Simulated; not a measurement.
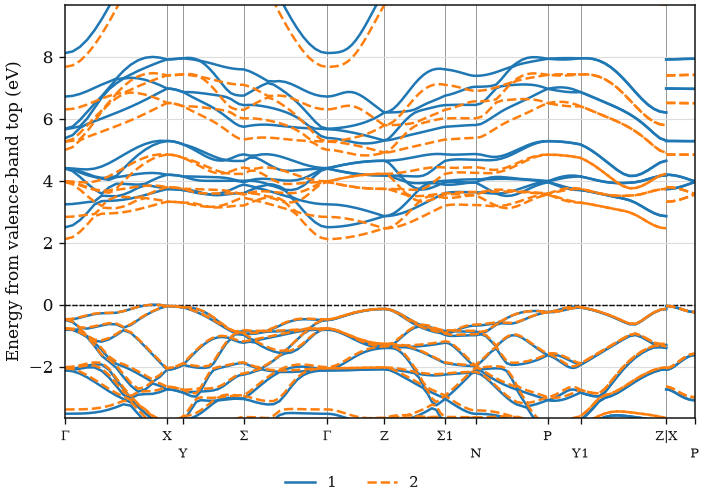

Band structures of anatase TiO2, space group I4_1/amd (No. 141), 6 atoms in the primitive cell (a = 3.784 Å, c = 9.515 Å (tetragonal axes)), by two methods on the same cell. Each is counted from its own valence-band top.

**Which curve is which? The methods: r2SCAN, BLYP.**

1 is r2SCAN; 2 is BLYP. r2SCAN gives a gap of 2.50 eV along the path and BLYP gives a gap of 2.12 eV along the path.

Settings. r2SCAN: built-in PAW, no spin polarisation, no spin-orbit coupling, 10×10×10 k mesh, 500 eV cutoff, Fermi-Dirac smearing of 0.05 eV. BLYP: built-in PAW, no spin polarisation, no spin-orbit coupling, 10×10×10 k mesh, 420 eV cutoff, Fermi-Dirac smearing of 0.05 eV.

In reduced coordinates of the cell that was run, X is (−0.5, 0.5, 0), Y is (−0.5, 0.5, −0.079), Σ is (−0.29, 0.29, −0.29), Z is (0.5, 0.5, −0.5), Σ1 is (0.29, 0.71, −0.71), N is (0, 0.5, −0.5), P is (−0.25, 0.75, −0.25) and Y1 is (0.079, 0.921, −0.5). The cell is at 1 GPa in r2SCAN and 10 GPa in BLYP. The PAW data sets were made with another functional. LDA, GGA and most meta-GGA functionals understate gaps.

Wall-clock times with 6 atoms in the input: r2SCAN band structure, 28 s on 2 threads of Arm Neoverse V2; BLYP band structure, 28 s on 2 threads of Intel Xeon at 2.5 GHz (Skylake/Cascade Lake). The times give a sense of scale, and aren't a controlled comparison. The hosts were shared, and the program was a development build.
